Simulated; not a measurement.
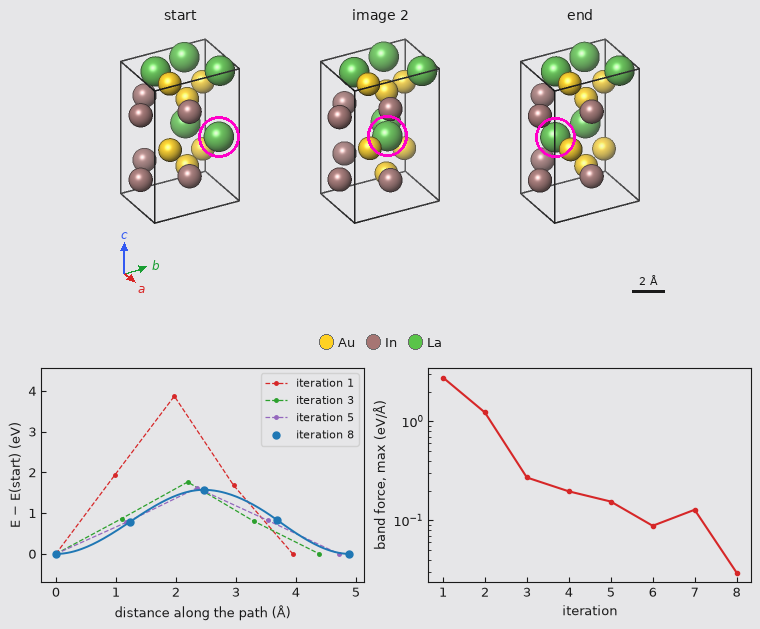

A nudged-elastic-band calculation for a defect cell of composition La5In6Au6 with a La vacancy (17 atoms in the cell). Images are numbered from 0 (start) to 4 (end). The plot follows the band through its iterations. A spheres-only model of the simulation cell (origin moved), seen slightly off an axis. The moving atom is ringed, with any periodic copies.

Computed with an electronic-structure code, DFT, PAW plane waves, PBE.

The input:
```yaml
crystal:
  lattice:
    - [7.79089861, 3.5e-07, 0.0]
    - [-3.895449, 6.74711629, 0.0]
    - [0.0, 0.0, 8.701366]
  atoms:
    - { symbol: Au, position: [0.00047195, 0.00155808, 0.25425156] }
    - { symbol: In, position: [0.24354662, -0.00017483, 0.00122577] }
    - { symbol: In, position: [0.75646803, 0.75681883, -0.00293401] }
    - { symbol: In, position: [0.00246214, 0.24375247, 0.0006435] }
    - { symbol: Au, position: [0.33027227, 0.66155078, -0.00039419] }
    - { symbol: Au, position: [0.66546442, 0.33306773, 0.00158386] }
    - { symbol: La, position: [0.41779382, 0.41511615, 0.25306335] }
    - { symbol: La, position: [0.00115165, 0.58362291, 0.24593334] }
    - { symbol: Au, position: [0.00715202, 0.00465282, 0.74867089] }
    - { symbol: In, position: [0.24293291, -0.00601906, 0.49706937] }
    - { symbol: In, position: [0.75590215, 0.75157886, 0.50184368] }
    - { symbol: In, position: [0.00462329, 0.24305296, 0.50258776] }
    - { symbol: Au, position: [0.33138535, 0.66632183, 0.50249806] }
    - { symbol: Au, position: [0.66564108, 0.32967079, 0.50008665] }
    - { symbol: La, position: [0.58772101, 0.00099639, 0.74921703] }
    - { symbol: La, position: [0.41835241, 0.41620394, 0.75158055] }
    - { symbol: La, position: [0.00401322, 0.58462742, 0.75235484] }
kpoints:
  mp_grid: { grid: [2, 2, 2] }
magnetization:
  spin_polarized: false
scf:
  occupations: { method: cold, width: 0.15 }
hamiltonian:
  pseudopotentials: { kind: paw }
  xc: pbe
basis:
  ecutwfc: 420
neb:
  images: 3
  relax_end_points: true
  climbing: true
  f_tol: 0.1
  max_iterations: 40
  order_check: false
  final_atoms:
    - { symbol: Au, position: [0.00047195, 0.00155808, 0.25425156] }
    - { symbol: In, position: [0.24354662, -0.00017483, 0.00122577] }
    - { symbol: In, position: [0.75646803, 0.75681883, -0.00293401] }
    - { symbol: In, position: [0.00246214, 0.24375247, 0.0006435] }
    - { symbol: Au, position: [0.33027227, 0.66155078, -0.00039419] }
    - { symbol: Au, position: [0.66546442, 0.33306773, 0.00158386] }
    - { symbol: La, position: [0.41779382, 0.41511615, 0.25306335] }
    - { symbol: La, position: [-0.41606993, 0.00143059, 0.25128824] }
    - { symbol: Au, position: [0.00715202, 0.00465282, 0.74867089] }
    - { symbol: In, position: [0.24293291, -0.00601906, 0.49706937] }
    - { symbol: In, position: [0.75590215, 0.75157886, 0.50184368] }
    - { symbol: In, position: [0.00462329, 0.24305296, 0.50258776] }
    - { symbol: Au, position: [0.33138535, 0.66632183, 0.50249806] }
    - { symbol: Au, position: [0.66564108, 0.32967079, 0.50008665] }
    - { symbol: La, position: [0.58772101, 0.00099639, 0.74921703] }
    - { symbol: La, position: [0.41835241, 0.41620394, 0.75158055] }
    - { symbol: La, position: [0.00401322, 0.58462742, 0.75235484] }
```

Run as
```bash
dft run input.yaml --threads 4 --pin off --max-ram 8192MiB --backend cpu --events-out ev --progress --plain --runs-dir out
```

How did the profile develop, and is the result final?

Answer. The run is converged, with reservations. The band converged in 8 iterations. The largest component of the band force went from 2.8 to 0.03 eV/Å. The climbing image converged on the top of the path. Its curvatures weren't checked. The force threshold of 0.1 eV/Å is loose, so the barrier is approximate. The first iteration put the highest image at 3.87 eV. The two ends have the same energy, and the highest point, image 2, lies 1.57 eV above the start.

Limits of the set-up: the k-point mesh may be coarse for a cell with partly filled bands; the periodic images lie only 7.8 Å apart, so the values are limited by the cell's size.

Cost: 5.7 min on 4 threads of Intel(R) Xeon(R) Platinum 8488C (Sapphire Rapids) (shared host), peak memory 3 GiB.
